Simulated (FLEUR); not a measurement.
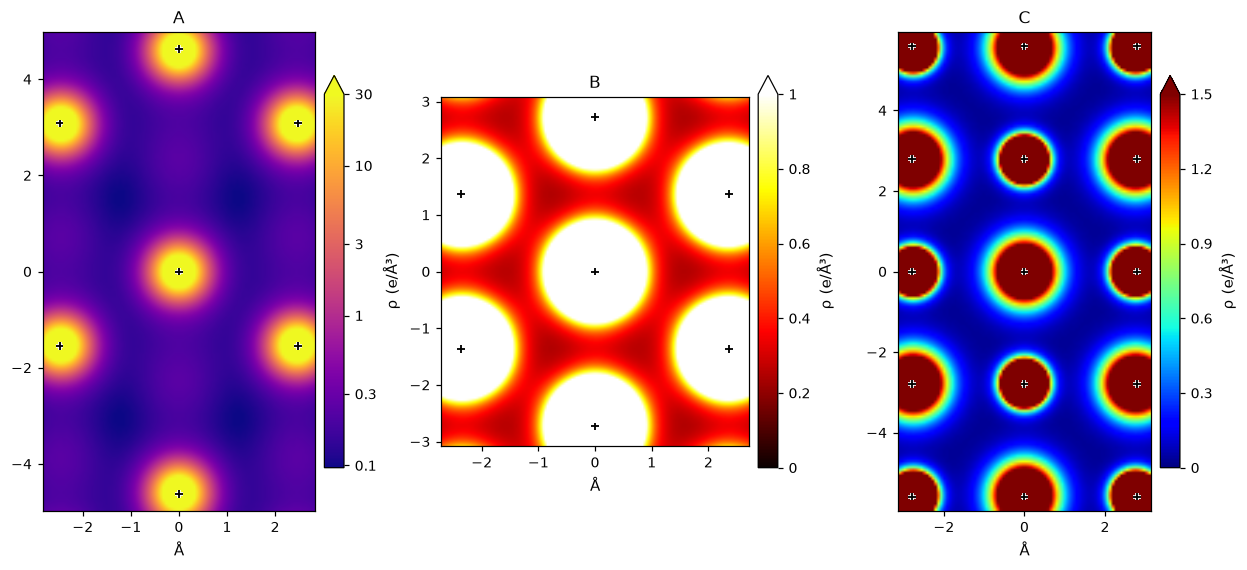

The electron density of 3 systems, each on a plane through atoms (crosses mark nuclei in the plane).

Theory: FLEUR, Kohn-Sham DFT of a periodic cell, PBEsol, all-electron.

System 1: Rh, the (001) plane of the conventional cell. Space group C2/m; a structure from a database of computed crystals, not necessarily the ambient phase; changed on purpose from its base cell (strain component 4 = -0.04).

```cif
data_structure
_symmetry_space_group_name_H-M 'P 1'
_symmetry_Int_Tables_number 1
_cell_length_a 4.7311
_cell_length_b 2.7310
_cell_length_c 4.4294
_cell_angle_alpha 90.000
_cell_angle_beta 92.292
_cell_angle_gamma 90.000
_cell_volume 57.18
loop_
_atom_site_label
_atom_site_type_symbol
_atom_site_fract_x
_atom_site_fract_y
_atom_site_fract_z
_atom_site_occupancy
Rh1 Rh 0.33333 0.00000 0.25000 1
Rh2 Rh 0.83333 0.50000 0.25000 1
Rh3 Rh 0.16667 0.50000 0.75000 1
Rh4 Rh 0.66667 0.00000 0.75000 1
```

System 2: NaCl, the (001) plane of the conventional cell. Space group Fm-3m; a cell that goes back to a database of computed crystals (as listed there, or changed since), not necessarily the ambient phase.

```
Cl Na
1.0
     5.58813    0.00000    0.00000
     0.00000    5.58813    0.00000
     0.00000    0.00000    5.58813
Cl Na
4 4
Direct
  0.50000 0.00000 0.00000
  0.00000 0.50000 0.00000
  0.00000 0.00000 0.50000
  0.50000 0.50000 0.50000
  0.00000 0.00000 0.00000
  0.50000 0.50000 0.00000
  0.50000 0.00000 0.50000
  0.00000 0.50000 0.50000
```

System 3: Zn, the (110) plane of the conventional cell. Space group P6₃/mmc.

```
CELL_PARAMETERS angstrom
2.67000 0.00000 0.00000
-1.33500 2.31229 0.00000
0.00000 0.00000 4.96600
ATOMIC_POSITIONS crystal
Zn 0.66667 0.33333 0.75000
Zn 0.33333 0.66667 0.25000
```

### Match each panel to its system.

Panel A is system 3, Zn: the plane holds Zn. Zn–Zn (2.92 Å): ρ is about 0.16 e/Å³ halfway. Panel B is system 1, Rh: the plane holds Rh. Rh–Rh (2.73 Å): ρ is about 0.35 e/Å³ halfway. Panel C is system 2, NaCl: the plane holds Cl and Na. Na–Cl (2.79 Å): ρ at the midpoint is about 0.14 e/Å³.

Run times: 3 timed runs behind this (PBEsol single point; inputs of 2 atoms) took 36 s to 7.8 min of wall time each, on one thread of various Arm Neoverse and Intel Xeon processors. Launch command: `inpgen -f crystal.txt -profile fastHighL; fleur_MPI`. The hosts were shared with other jobs.
